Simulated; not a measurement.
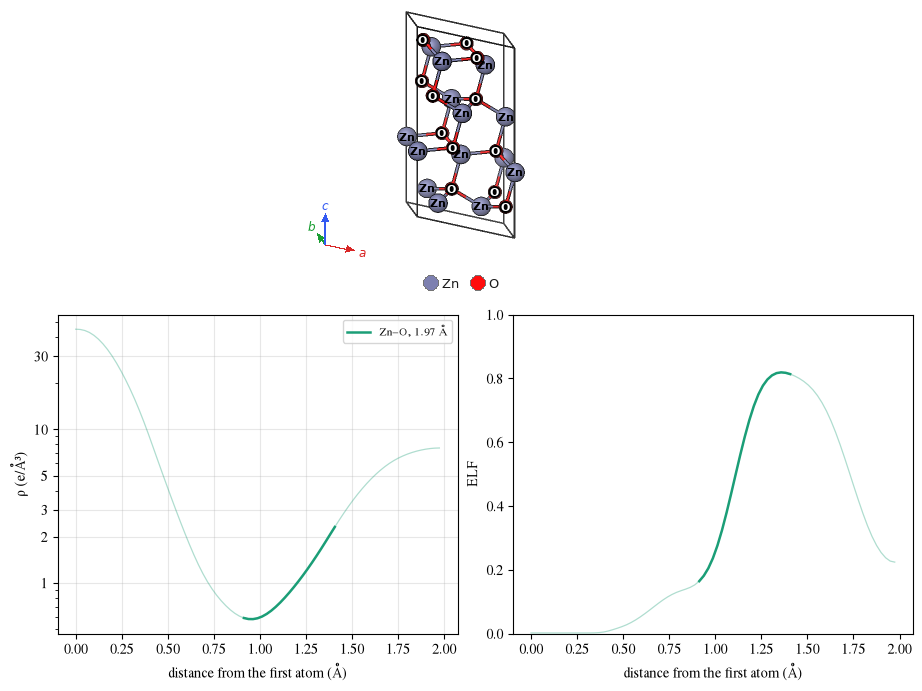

Figure. ZnO. Valence pseudo-density and electron localisation function along straight lines between neighbouring atoms. Thin, pale parts lie inside the atomic spheres. The structure is drawn too.

Space group Cm; not relaxed (largest force 0.5 eV/Å); computed pressure about −3 GPa in this cell.

Level of theory: DFT r2SCAN, scalar-relativistic, plane waves, PAW.

Core electrons are frozen (PAW), and the valence fields are smoothed inside the atomic spheres.

```
Zn O
1.0
     0.00000   -5.62812    0.00000
    -3.24940    0.00000    0.00000
     0.00000    2.81406  -10.40760
Zn O
8 8
Cartesian
  0.0000 -0.9380 -0.9939
  -1.6247 -3.7521 -0.9939
  0.0000 -0.9380 -6.1977
  -1.6247 -3.7521 -6.1977
  0.0000 0.9380 -8.7996
  -1.6247 -1.8760 -8.7996
  0.0000 0.9380 -3.5958
  -1.6247 -1.8760 -3.5958
  -1.6247 1.8761 -9.4132
  0.0000 -0.9380 -9.4132
  0.0000 -0.9380 -4.2094
  -1.6247 -3.7521 -4.2094
  0.0000 0.9380 -6.8113
  -1.6247 -1.8761 -6.8113
  -1.6247 -1.8761 -1.6075
  0.0000 -4.6901 -1.6075
```

> What can be read from the curves?

Zn–O (1.97 Å): ρ is about 0.59 e/Å³ halfway; the ELF peaks at about 0.80 in the valence shell of O, 0.6 Å from its nucleus, and is about 0.25 at the midpoint (no localised pair shows between them).

Time and hardware: the r2SCAN single point behind this (8 atoms in its input) took 35 s on 2 threads of virtual AMD Turin (Zen 5), with a peak memory of 0.7 GiB. Command: `dft run input.yaml --threads 2 --pin off --max-ram 5120MiB --backend cpu --events-out ev --progress --plain --runs-dir out`. The host was shared, and the program was a development build.
